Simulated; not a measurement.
Consider CeBPd₃.

```yaml
crystal:
  lattice:
    - [4.17933, 0.00000, 0.00000]
    - [0.00000, 4.17933, 0.00000]
    - [0.00000, 0.00000, 4.17933]
  atoms:
    - { symbol: Ce, position: [0.00000, 0.00000, 0.00000] }
    - { symbol: Pd, position: [0.00000, 0.50000, 0.50000] }
    - { symbol: Pd, position: [0.50000, 0.00000, 0.50000] }
    - { symbol: Pd, position: [0.50000, 0.50000, 0.00000] }
    - { symbol: B, position: [0.50000, 0.50000, 0.50000] }
```

Space group Pm-3m; computed pressure about 29 GPa in this cell; the SCF solution may not be the lowest one; Hubbard U of 5.88 eV on Ce f only; site moments Ce: +1.0 μB in one cell of 5 atoms (parallel main moments, as the calculation's own cell holds one site of this kind); spin-polarised.

Level of theory: DFT, PAW plane waves, PBE+U.

What can the converged electron localisation function tell about the bonding?

Answer. B–Pd (2.09 Å): the ELF peaks at about 0.60 in the valence shell of B, 0.7 Å from its nucleus, and is about 0.30 at the midpoint.
Ce–Pd (2.96 Å): the ELF is about 0.15 at the midpoint (no shared electron pair shows on this line).
Ce–B (3.62 Å): the ELF is about 0.20 at the midpoint; no shared electron pair shows on this line.

What Bader charges does the calculation give?

Answer. Electrons move from Ce towards Pd. Bader charges: Ce +1.51, Pd −0.50 and B −0.02 e.

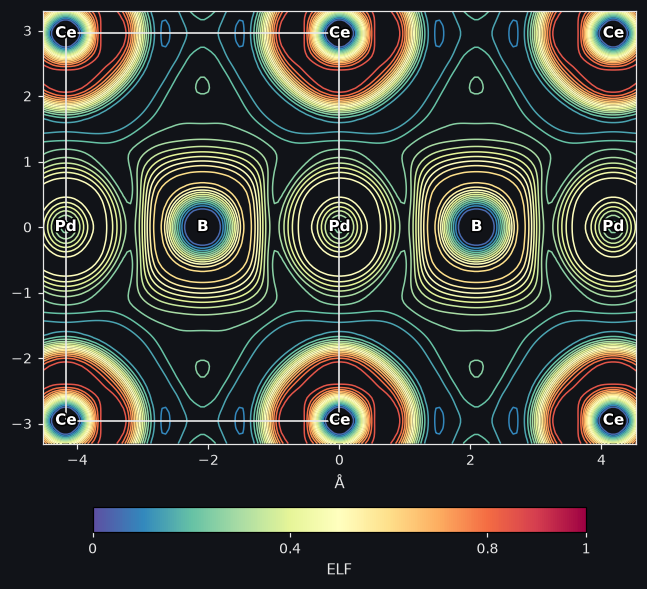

Computed electron localisation function on the (011̄) plane of the conventional cell. 

Timing: the run behind this (5 atoms in its input) needed 1.8 min (wall time) on one thread (processor not recorded). The program was a development build.
